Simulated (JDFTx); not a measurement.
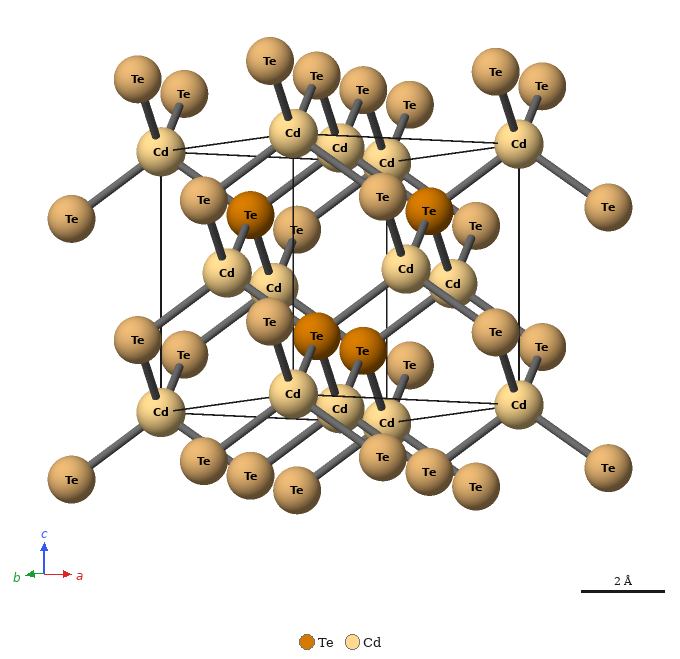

*The input geometry (ball-and-stick view of the cell 4 times as large as that of the calculation, set on its symmetry axes, seen at an oblique angle; neighbours outside the cell are drawn fainter). An atom can appear more than once, as a periodic image.*

Near neighbours in the periodic cell (some may lie outside the picture): Te has 4 Cd at 2.74 Å; Cd has 4 Te at 2.74 Å.

# Single-point calculation at one volume of an equation of state, with input and output: CdTe

- system: CdTe (F-43m, 2 atoms in the cell)
- method: Kohn-Sham DFT of a periodic cell, LDA, PseudoDojo-SR-LDA-0.4.1-standard, no spin polarisation (JDFTx 1.7.0 (patched build))

The structure derives from an entry of the Crystallography Open Database. It belongs to a series of runs on one base structure; here: volume scaled by 0.96.

**Log**
```
*************** JDFTx 1.7.0 (patched build) ***************

Input parsed successfully to the following command list (including defaults):

basis kpoint-dependent
coords-type Lattice
core-overlap-check vector
coulomb-interaction Periodic
davidson-band-ratio 1.1
dump End Forces ElecDensity KEdensity Dtot BandEigs EigStats Ecomponents Stress Kpoints
dump-name run.$VAR
elec-cutoff 51 408
elec-eigen-algo Davidson
elec-ex-corr lda-PW
elec-n-bands 25 1
elec-smearing Fermi 0.00183747
electronic-minimize  \
	dirUpdateScheme      FletcherReeves \
	linminMethod         DirUpdateRecommended \
	nIterations          30 \
	history              15 \
	knormThreshold       0 \
	maxThreshold         no \
	energyDiffThreshold  1e-07 \
	nEnergyDiff          2 \
	convergeAll          no \
	alphaTstart          1 \
	alphaTmin            1e-10 \
	updateTestStepSize   yes \
	alphaTreduceFactor   0.1 \
	alphaTincreaseFactor 3 \
	nAlphaAdjustMax      3 \
	wolfeEnergy          0.0001 \
	wolfeGradient        0.9 \
	abortOnFailedStep    no \
	fdTest               no
electronic-scf  \
	nIterations	100 \
	energyDiffThreshold	1e-09 \
	residualThreshold	1e-07 \
	mixFraction	0.5 \
	qMetric	0.8 \
	history	10 \
	nEigSteps	2 \
	eigDiffThreshold	1e-08 \
	mixedVariable	Density \
	qKerker	0.8 \
	qKappa	-1 \
	verbose	no \
	mixFractionMag	1.5
exchange-regularization WignerSeitzTruncated
fluid None
fluid-ex-corr lda-TF lda-PZ
fluid-gummel-loop 10 1.000000e-05
fluid-minimize  \
	dirUpdateScheme      PolakRibiere \
	linminMethod         DirUpdateRecommended \
	nIterations          100 \
	history              15 \
	knormThreshold       0 \
	maxThreshold         no \
	energyDiffThreshold  0 \
	nEnergyDiff          2 \
	convergeAll          no \
	alphaTstart          1 \
	alphaTmin            1e-10 \
	updateTestStepSize   yes \
	alphaTreduceFactor   0.1 \
	alphaTincreaseFactor 3 \
	nAlphaAdjustMax      3 \
	wolfeEnergy          0.0001 \
	wolfeGradient        0.9 \
	abortOnFailedStep    no \
	fdTest               no
fluid-solvent H2O 55.338 ScalarEOS \
	epsBulk 78.4 \
	pMol 0.92466 \
	epsInf 1.77 \
	Pvap 1.06736e-10 \
	sigmaBulk 4.62e-05 \
	Rvdw 2.61727 \
	Res 1.42 \
	tauNuc 343133 \
	poleEl 15 7 1
forces-output-coords Cartesian
ion Te   0.750000000000000   0.750000000000000   0.750000000000000 1
ion Cd   0.000000000000000   0.000000000000000   0.000000000000000 1
ion-species pseudo/Te.upf
ion-species pseudo/Cd.upf
ion-width 0
ionic-minimize  \
	dirUpdateScheme      L-BFGS \
	linminMethod         DirUpdateRecommended \
	nIterations          0 \
	history              15 \
	knormThreshold       0.0001 \
	maxThreshold         no \
	energyDiffThreshold  1e-06 \
	nEnergyDiff          2 \
	convergeAll          no \
	alphaTstart          1 \
	alphaTmin            1e-10 \
	updateTestStepSize   yes \
	alphaTreduceFactor   0.1 \
	alphaTincreaseFactor 3 \
	nAlphaAdjustMax      3 \
	wolfeEnergy          0.0001 \
	wolfeGradient        0.9 \
	abortOnFailedStep    no \
	fdTest               no
kpoint   0.000000000000   0.000000000000   0.000000000000  1.00000000000000
kpoint-folding 7 7 7
latt-move-scale 1 1 1
latt-scale 1 1 1
lattice Face-Centered Cubic 11.9494
lattice-minimize  \
	dirUpdateScheme      L-BFGS \
	linminMethod         DirUpdateRecommended \
	nIterations          0 \
	history              15 \
	knormThreshold       0 \
	maxThreshold         no \
	energyDiffThreshold  1e-06 \
	nEnergyDiff          2 \
	convergeAll          no \
	alphaTstart          1 \
	alphaTmin            1e-10 \
	updateTestStepSize   yes \
	alphaTreduceFactor   0.1 \
	alphaTincreaseFactor 3 \
	nAlphaAdjustMax      3 \
	wolfeEnergy          0.0001 \
	wolfeGradient        0.9 \
	abortOnFailedStep    no \
	fdTest               no
lcao-params -1 1e-06 0.00183747
pcm-variant GLSSA13
perturb-minimize  \
	nIterations            0 \
	algorithm              MINRES \
	residualTol            0.0001 \
	residualDiffThreshold  0.0001 \
	CGBypass               no \
	recomputeResidual      no
spintype no-spin
subspace-rotation-factor 1 yes
symmetries automatic
symmetry-threshold 0.0001

---------- Setting up symmetries ----------

Found 48 point-group symmetries of the bravais lattice
Found 24 space-group symmetries with basis
Applied RMS atom displacement 0 bohrs to make symmetries exact.

---------- Initializing the Grid ----------
R =
[            0      5.97472      5.97472  ]
[      5.97472            0      5.97472  ]
[      5.97472      5.97472            0  ]
unit cell volume = 426.562
G =
[  -0.525815   0.525815   0.525815  ]
[   0.525815  -0.525815   0.525815  ]
[   0.525815   0.525815  -0.525815  ]
Minimum fftbox size, Smin = [  80  80  80  ]
Chosen fftbox size, S = [  80  80  80  ]

---------- Initializing tighter grid for wavefunction operations ----------
R =
[            0      5.97472      5.97472  ]
[      5.97472            0      5.97472  ]
[      5.97472      5.97472            0  ]
unit cell volume = 426.562
G =
[  -0.525815   0.525815   0.525815  ]
[   0.525815  -0.525815   0.525815  ]
[   0.525815   0.525815  -0.525815  ]
Minimum fftbox size, Smin = [  56  56  56  ]
Chosen fftbox size, S = [  56  56  56  ]

---------- Exchange Correlation functional ----------
Initalized Slater LDA exchange.
Initalized Perdew-Wang LDA correlation.

---------- Setting up pseudopotentials ----------
Width of ionic core gaussian charges (only for fluid interactions / plotting) set to 0

Reading pseudopotential file 'pseudo/Te.upf':
  'Te' pseudopotential, 'SLA  PW   NOGX NOGC' functional
  Generated using ONCVPSP code by D. R. Hamann
  16 valence electrons, 3 orbitals, 6 projectors, 1001 radial grid points, with lMax = 2
    4D    l: 2   occupation: 10.0   eigenvalue: -1.532468
    5S    l: 0   occupation:  2.0   eigenvalue: -0.564382
    5P    l: 1   occupation:  4.0   eigenvalue: -0.224579
  Core radius for overlap checks: 2.04 bohrs.

Reading pseudopotential file 'pseudo/Cd.upf':
  'Cd' pseudopotential, 'SLA  PW   NOGX NOGC' functional
  Generated using ONCVPSP code by D. R. Hamann
  20 valence electrons, 4 orbitals, 6 projectors, 1001 radial grid points, with lMax = 2
    4S    l: 0   occupation:  2.0   eigenvalue: -3.889722
    4P    l: 1   occupation:  6.0   eigenvalue: -2.461797
    4D    l: 2   occupation: 10.0   eigenvalue: -0.437264
    5S    l: 0   occupation:  2.0   eigenvalue: -0.218845
  Core radius for overlap checks: 1.32 bohrs.

Initialized 2 species with 2 total atoms.

Folded 1 k-points by 7x7x7 to 343 k-points.

---------- Setting up k-points, bands, fillings ----------
Adding inversion symmetry to k-mesh for non-inversion-symmetric unit cell.
Reduced to 20 k-points under symmetry.
Computing the number of bands and number of electrons
Calculating initial fillings.
nElectrons:  36.000000   nBands: 25   nStates: 20

----- Setting up reduced wavefunction bases (one per k-point) -----
average nbasis = 7420.615 , ideal nbasis = 7420.466

---------- Setting up ewald sum ----------
Optimum gaussian width for ewald sums = 2.713613 bohr.
Real space sum over 1331 unit cells with max indices [  5  5  5  ]
Reciprocal space sum over 2197 terms with max indices [  6  6  6  ]

---------- Allocating electronic variables ----------
Initializing wave functions:  linear combination of atomic orbitals
Note: number of bands (25) exceeds available atomic orbitals (19)
Te pseudo-atom occupations:   s ( 2 )  p ( 4 )  d ( 10 )
Cd pseudo-atom occupations:   s ( 2 2 )  p ( 6 )  d ( 10 )
	FillingsUpdate:  mu: +0.349905115  nElectrons: 36.000000
LCAOMinimize: Iter:   0  F: -261.5381245741033354  |grad|_K:  1.892e-03  alpha:  1.000e+00
	FillingsUpdate:  mu: +0.338340518  nElectrons: 36.000000
LCAOMinimize: Iter:   1  F: -261.5523485847564871  |grad|_K:  4.836e-05  alpha:  6.331e-01  linmin:  8.967e-03  cgtest: -9.449e-02
	FillingsUpdate:  mu: +0.338175008  nElectrons: 36.000000
LCAOMinimize: Iter:   2  F: -261.5523612260760160  |grad|_K:  7.004e-06  alpha:  8.701e-01  linmin:  4.007e-03  cgtest:  7.242e-02
	FillingsUpdate:  mu: +0.338222753  nElectrons: 36.000000
LCAOMinimize: Iter:   3  F: -261.5523614367375558  |grad|_K:  9.886e-07  alpha:  6.885e-01  linmin: -8.800e-05  cgtest:  1.561e-02
	FillingsUpdate:  mu: +0.338225980  nElectrons: 36.000000
LCAOMinimize: Iter:   4  F: -261.5523614414759663  |grad|_K:  4.173e-08  alpha:  7.757e-01  linmin:  2.644e-05  cgtest: -4.201e-03
LCAOMinimize: Converged (|Delta F|<1.000000e-06 for 2 iters).

-------- Electronic minimization -----------
Will mix electronic density at each iteration.
	FillingsUpdate:  mu: +0.338225980  nElectrons: 36.000000
	FillingsUpdate:  mu: +0.331284522  nElectrons: 36.000000
SCF: Cycle:  0   F: -261.624238959817490   dF: -7.188e-02   |Residual|: 8.655e-02   |deigs|: 1.341e-01
	FillingsUpdate:  mu: +0.326104708  nElectrons: 36.000000
SCF: Cycle:  1   F: -261.636543426485957   dF: -1.230e-02   |Residual|: 3.789e-02   |deigs|: 1.992e-02
	FillingsUpdate:  mu: +0.323479306  nElectrons: 36.000000
SCF: Cycle:  2   F: -261.638319002341234   dF: -1.776e-03   |Residual|: 6.620e-03   |deigs|: 1.003e-02
	FillingsUpdate:  mu: +0.323948825  nElectrons: 36.000000
SCF: Cycle:  3   F: -261.638337695843404   dF: -1.869e-05   |Residual|: 2.687e-03   |deigs|: 7.226e-04
	FillingsUpdate:  mu: +0.324433069  nElectrons: 36.000000
SCF: Cycle:  4   F: -261.638343850901265   dF: -6.155e-06   |Residual|: 7.105e-04   |deigs|: 8.208e-04
	FillingsUpdate:  mu: +0.324461314  nElectrons: 36.000000
SCF: Cycle:  5   F: -261.638344859174708   dF: -1.008e-06   |Residual|: 2.842e-04   |deigs|: 1.260e-04
	FillingsUpdate:  mu: +0.324527826  nElectrons: 36.000000
SCF: Cycle:  6   F: -261.638345324361524   dF: -4.652e-07   |Residual|: 9.043e-05   |deigs|: 8.694e-05
	FillingsUpdate:  mu: +0.324522104  nElectrons: 36.000000
SCF: Cycle:  7   F: -261.638345469716967   dF: -1.454e-07   |Residual|: 4.930e-05   |deigs|: 2.596e-05
	FillingsUpdate:  mu: +0.324526336  nElectrons: 36.000000
SCF: Cycle:  8   F: -261.638345522587201   dF: -5.287e-08   |Residual|: 1.303e-05   |deigs|: 2.203e-05
	FillingsUpdate:  mu: +0.324524917  nElectrons: 36.000000
SCF: Cycle:  9   F: -261.638345539152226   dF: -1.657e-08   |Residual|: 1.002e-05   |deigs|: 1.866e-05
	FillingsUpdate:  mu: +0.324524706  nElectrons: 36.000000
SCF: Cycle: 10   F: -261.638345547294193   dF: -8.142e-09   |Residual|: 3.188e-06   |deigs|: 3.354e-05
	FillingsUpdate:  mu: +0.324524763  nElectrons: 36.000000
SCF: Cycle: 11   F: -261.638345550346457   dF: -3.052e-09   |Residual|: 3.075e-06   |deigs|: 2.154e-05
	FillingsUpdate:  mu: +0.324524779  nElectrons: 36.000000
SCF: Cycle: 12   F: -261.638345551681141   dF: -1.335e-09   |Residual|: 2.733e-06   |deigs|: 1.381e-05
	FillingsUpdate:  mu: +0.324524829  nElectrons: 36.000000
SCF: Cycle: 13   F: -261.638345552233716   dF: -5.526e-10   |Residual|: 5.386e-06   |deigs|: 1.266e-05
	FillingsUpdate:  mu: +0.324524798  nElectrons: 36.000000
SCF: Cycle: 14   F: -261.638345552492240   dF: -2.585e-10   |Residual|: 2.497e-06   |deigs|: 1.166e-05
SCF: Converged (|Delta E|<1.000000e-09 for 2 iters).

Setting wave functions to eigenvectors of Hamiltonian

# Stress tensor in Cartesian coordinates [Eh/a0^3]:
[ -7.17735e-05            0            0  ]
[            0 -7.17735e-05            0  ]
[            0            0 -7.17735e-05  ]

# Ionic positions in lattice coordinates:
ion Te   0.750000000000000   0.750000000000000   0.750000000000000 1
ion Cd   0.000000000000000   0.000000000000000   0.000000000000000 1

# Forces in Cartesian coordinates:
force Te  -0.000000000000000  -0.000000000000000   0.000000000000000 1
force Cd   0.000000000000000   0.000000000000000  -0.000000000000000 1

# Energy components:
   Eewald =     -147.3253361924613500
       EH =       92.3752615788147153
     Eloc =     -269.7440744109487696
      Enl =      -24.9956830516310653
      Exc =      -48.3520146085928602
 Exc_core =       18.3059105351329592
       KE =      118.0975908106749728
-------------------------------------
     Etot =     -261.6383453390113800
       TS =        0.0000002134808501
-------------------------------------
        F =     -261.6383455524922397

IonicMinimize: Iter:   0  F: -261.638345552492240  |grad|_K:  2.401e-35
IonicMinimize: Converged (|grad|_K<1.000000e-04).

#--- Lowdin population analysis ---
# oxidation-state Te -0.912
# oxidation-state Cd +1.141

Dumping 'run.eigStats' ...
	eMin: -3.442213 at state 1 ( [ +0.000000 +0.000000 +0.142857 ] spin 0 )
	HOMO: +0.309925 at state 0 ( [ +0.000000 +0.000000 +0.000000 ] spin 0 )
	mu  : +0.324525
	LUMO: +0.336933 at state 0 ( [ +0.000000 +0.000000 +0.000000 ] spin 0 )
	eMax: +0.771456 at state 14 ( [ +0.000000 +0.428571 +0.428571 ] spin 0 )
	HOMO-LUMO gap: +0.027007
	Optical gap  : +0.027007 at state 0 ( [ +0.000000 +0.000000 +0.000000 ] spin 0 )
Done!
```

This output came from the following input.

**Input**
```
lattice Face-Centered Cubic 11.9494332490
coords-type Lattice
ion Te     0.7500000000     0.7500000000     0.7500000000 1
ion Cd     0.0000000000     0.0000000000     0.0000000000 1

ion-species pseudo/Te.upf
ion-species pseudo/Cd.upf
elec-cutoff 51 408
elec-ex-corr lda-PW
kpoint-folding 7 7 7
elec-smearing Fermi 0.0018374661
elec-n-bands 25
electronic-SCF nIterations 100 energyDiffThreshold 1e-09
electronic-minimize nIterations 30 energyDiffThreshold 1e-7
forces-output-coords Cartesian

dump-name run.$VAR
dump End Ecomponents EigStats BandEigs Kpoints Forces Stress ElecDensity Dtot KEdensity
```

Command:
```bash
jdftx -c 1 -i CdTe.in -o CdTe.out
```

**Summary**

- outcome: converged
- space group (tolerance 0.01 Å): F-43m (216)
- electrons treated: 36
- free energy: −7119.5421 eV
- gap on the k-point mesh: 0.73 eV
- pressure: 2.11 GPa
- largest force (length of the vector): under 0.001 eV/Å
- hardware: 1 thread of Intel Xeon (Granite Rapids), 32 GiB of memory available, shared host
- wall time: 1.9 min
- peak memory: 0.25 GiB
